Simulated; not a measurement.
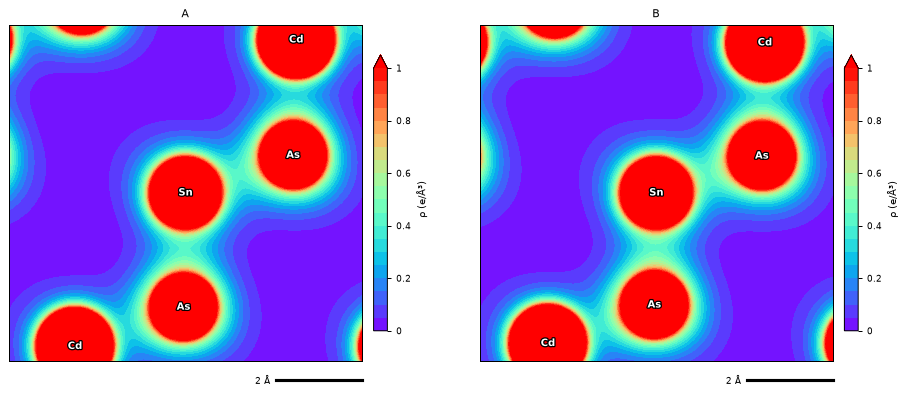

CdSnAs₂. The valence pseudo-density of two cells that differ in size, on the (11̄0) plane of each (indices in the axes of the calculation cell), at one length scale and on one colour scale: A has 30.1 Å³ an atom and B 28.4.

All numbers below come from Kohn-Sham DFT of a periodic cell, PBEsol, built-in PAW.

Core electrons are frozen (PAW), and the valence fields are smoothed inside the atomic spheres.

The larger cell:

```xyz
8
Lattice="-3.1333 3.1333 6.1393 3.1333 -3.1333 6.1393 3.1333 3.1333 -6.1393" Properties=species:S:1:pos:R:3 pbc="T T T"
Sn    0.0000    0.0000    6.1393
Sn    3.1333    0.0000    3.0696
Cd    0.0000    3.1333    3.0696
Cd    0.0000    0.0000    0.0000
As   -1.5376    1.5667    7.6741
As    1.5667    1.5957   -1.5348
As    4.6709    1.5667    1.5348
As    1.5667    1.5376    4.6044
```

The smaller cell: a = 7.426 Å, b = 7.426 Å, c = 7.426 Å, α = 131.11°, β = 131.11°, γ = 71.64°.

### What does the compression do to the bonding and the properties?

From the larger cell to the smaller, the shortest Cd–As contact goes from 2.71 to 2.66 Å, and the density at its midpoint from 0.34 to 0.37 e/Å³; Sn–As goes from 2.68 to 2.63 Å, and the density at its midpoint from 0.41 to 0.44 e/Å³; the pressure goes from −3.4 to −0.8 GPa.

Run times: two timed runs behind this (PBEsol single point; inputs of 8 atoms) took 10 s of wall time each, on 4 threads of Intel Xeon Platinum 8488C (Sapphire Rapids). Launch command: `dft run input.yaml --threads 4 --pin off --max-ram 11264MiB --backend cpu --events-out ev --progress --plain --runs-dir out`. The hosts were shared with other jobs. The program was a development build.
